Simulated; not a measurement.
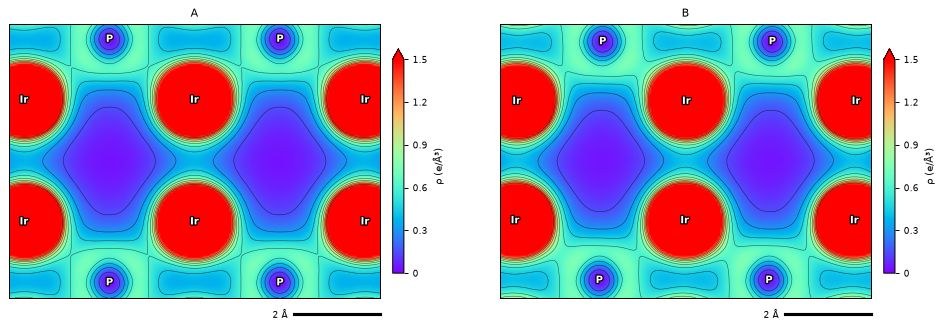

PIr2. The valence charge density (pseudo) of two cells that differ in size and shape, on the (101̄) plane of each (indices in the axes of the calculation cell), at one length scale and on one colour scale; one has 14.1 and the other 14.7 Å³ an atom.

Computed without spin polarisation.

The calculation used DFT, LDA, PAW with the program's default frozen-core files, scalar-relativistic.

The density is the valence pseudo-density of a PAW calculation; it isn't the true density close to the nuclei.

Which panel shows the smaller cell, and what does the compression change?

Panel B is the smaller cell, by 4 % in volume. From the larger cell to the smaller, the shortest P–Ir contact goes from 2.43 to 2.39 Å, and the density at its midpoint from 0.63 to 0.68 e/Å³; the pressure goes from −15 to −4.8 GPa.

Of two timed runs behind this (inputs of 3 atoms), the shorter took 6.6 s of wall time and the longer 7.5 s, on one thread of Intel Xeon Platinum 8488C (Sapphire Rapids). The hosts were shared with other jobs. The program was a development build.
